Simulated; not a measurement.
Structure data:

```xyz
4
Lattice="4.1770 0.0000 0.0000 0.0000 4.1770 0.0000 0.0000 0.0000 5.8185" Properties=species:S:1:pos:R:3 pbc="T T T"
In    0.0000    0.0000    0.0000
P     2.0885    0.0000    1.4546
In    2.0885    2.0885    2.9093
P     0.0000    2.0885    4.3639
```

Q: Summarise the structure in words.

A: The stoichiometry is InP. The structure has I-4m2 (No. 119) symmetry and a body-centred tetragonal lattice. The cell comprises 2 formula units: 2 In, 2 P. Each In atom has four P in a tetrahedral arrangement at 2.55 Å around it. P sits among four In in a tetrahedral arrangement at 2.55 Å. The bonds build a three-dimensional framework.

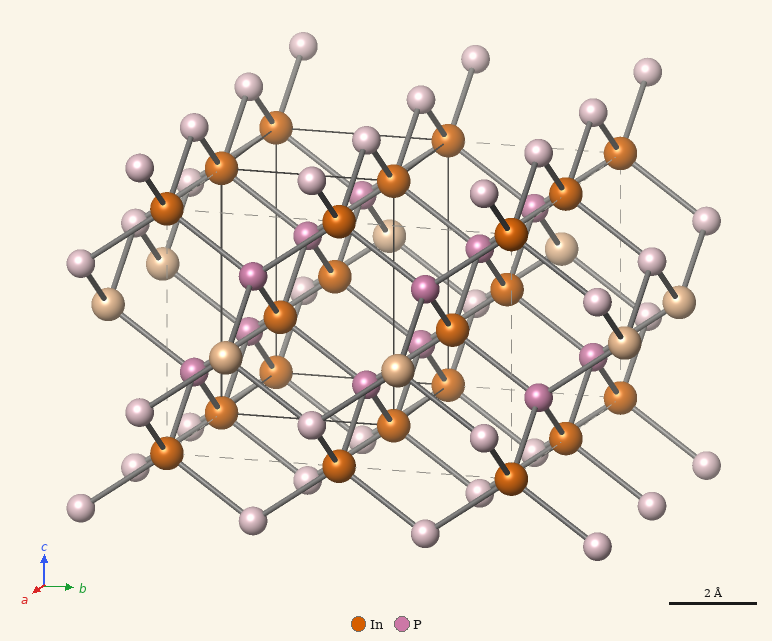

The image is a ball-and-stick drawing of a crystal, viewed slightly off an axis. The conventional unit cell (solid box) is repeated to 2×2×1 cells. Atoms outside the box are added where they are bonded to one inside, in fainter colours. Colours: indium orange, phosphorus pink.

The cell started as a structure as deposited in the Crystallography Open Database. The cell was then strained or its atoms displaced on purpose. A calculation with the program used it as input.

Cost: the r2SCAN single point behind this (2 atoms in its input) took 9.8 s (wall time) on 2 threads of Intel Xeon at 2.5 GHz (Skylake/Cascade Lake), with a peak memory of 0.54 GiB. The command was `dft run input.yaml --threads 2 --pin off --max-ram 5120MiB --backend cpu --events-out ev --progress --plain --runs-dir out`. The host was shared, and the program was a development build.
